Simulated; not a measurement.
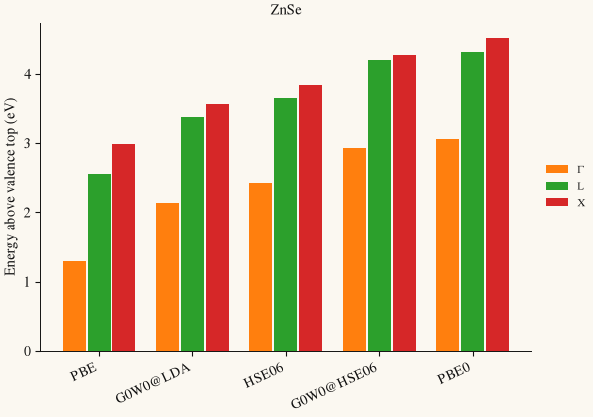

Lowest conduction level at each named k point, counted from the valence-band top at Γ, by several methods on one cell of zincblende ZnSe, space group F-43m (No. 216), 2 atoms in the primitive cell, relaxed with r2SCAN; cubic a = 5.665 Å. All runs are without spin-orbit coupling and carry no moments.

### How do the methods rank at Γ?

From low to high: PBE 1.29, G0W0@LDA 2.13, HSE06 2.42, G0W0@HSE06 2.93, PBE0 3.05 eV.

### Do the methods agree on which of these conduction levels is lowest?

Yes: all put it at Γ.

```
    method  program  Γ (eV)  L (eV)  X (eV)
       PBE  unnamed    1.29    2.55    2.99
  G0W0@LDA  unnamed    2.13    3.38    3.56
     HSE06  unnamed    2.42    3.65    3.84
G0W0@HSE06  unnamed    2.93    4.20    4.27
      PBE0  unnamed    3.05    4.32    4.51
```

Settings. PBE: built-in PAW set, 8×8×8 k mesh, 420 eV cutoff, Fermi-Dirac smearing of 0.02 eV. G0W0@LDA: LDA, built-in PAW set, 4×4×4 k mesh, 420 eV cutoff, fixed occupations, G0W0 with empty bands 170, screening cutoff 140 eV and frequency treatment contour deformation. HSE06: built-in PAW set, 6×6×6 k mesh, 420 eV cutoff, fixed occupations. G0W0@HSE06: HSE06, built-in PAW set, 6×6×6 k mesh, 420 eV cutoff, fixed occupations, G0W0 with empty bands 249, screening cutoff 180 eV and frequency treatment contour deformation. PBE0: built-in PAW set, 6×6×6 k mesh, 420 eV cutoff, fixed occupations.

These are five of the 12 methods that were run on this cell. Spin-orbit coupling is left out, which matters for Se. G0W0@LDA, HSE06, G0W0@HSE06 and PBE0: the PAW data sets were made with another functional. G0W0@LDA and G0W0@HSE06: the filled d shell of Zn makes GW gaps converge slowly, so they lie under their value at the basis limit. HSE06 and PBE0: the k mesh is thin for exact exchange. LDA, GGA and most meta-GGA functionals understate gaps. G0W0@LDA: the k mesh is coarse, so the values aren't converged. G0W0@HSE06: the k mesh is thin for GW. The GW runs differ in bands or cutoffs. The GW values are at finite bands, cutoffs and mesh, short of the basis limit.

Cost: 5 timed runs behind this (inputs of 2 atoms) took 1.4 s to 2.1 min of wall time each (median 47 s), on 2 to 4 threads of various AMD EPYC, Arm Neoverse and Intel Xeon processors, plus one NVIDIA H100 GPU for one of the runs. For example: PBE single point, 1.4 s on 4 threads; HSE06 single point, 70 s on 4 threads; PBE0 single point, 2.1 min on 2 threads. Launch command of the longest: `dft run input.yaml --threads 2 --pin off --max-ram 2211MiB --backend cpu --events-out ev --progress --plain --runs-dir out`. The times give a sense of scale, and aren't a controlled comparison. The hosts were shared with other jobs. The program was a development build.
